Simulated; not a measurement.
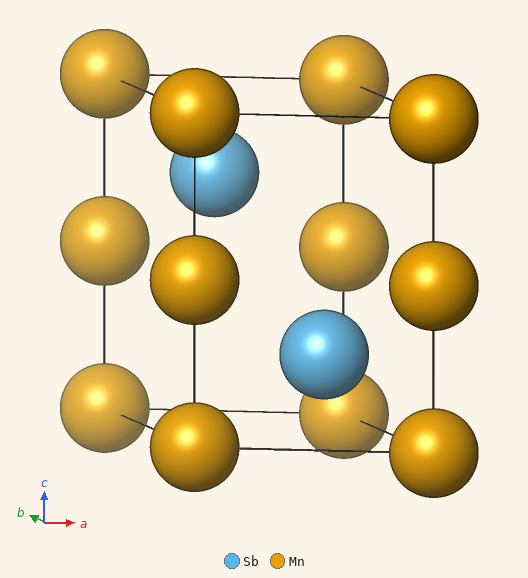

Spheres-only drawing of the structure, looking slightly off an axis. Lines trace the edges of the conventional unit cell.

**What ratio of elements does the structure have?**

MnSb. The cell holds 2 Mn, 2 Sb, counting shared atoms by their share.

**What lattice type does the structure have?**

Primitive hexagonal.

**Which of the 230 space groups is it?**

P6_3/mmc (No. 194), with Sb on 2d and Mn on 2a.

**What structure family is shown?**

Nickel arsenide (NiAs) type.

Its origin is a structure as deposited in the Crystallography Open Database. Earlier steps of the study may have refined or changed the cell and positions. It was run through an electronic-structure code as a DFT input.

At this level of theory the cell isn't at rest (stretched, at -11 GPa), so its distances can differ from those at equilibrium, the more so the softer the solid.

Run time: the run behind this (8 atoms in its input) took 1.8 min (wall time) on 4 threads of Arm Neoverse V1, with a peak memory of 1.5 GiB. The host was shared, and the program was a development build.
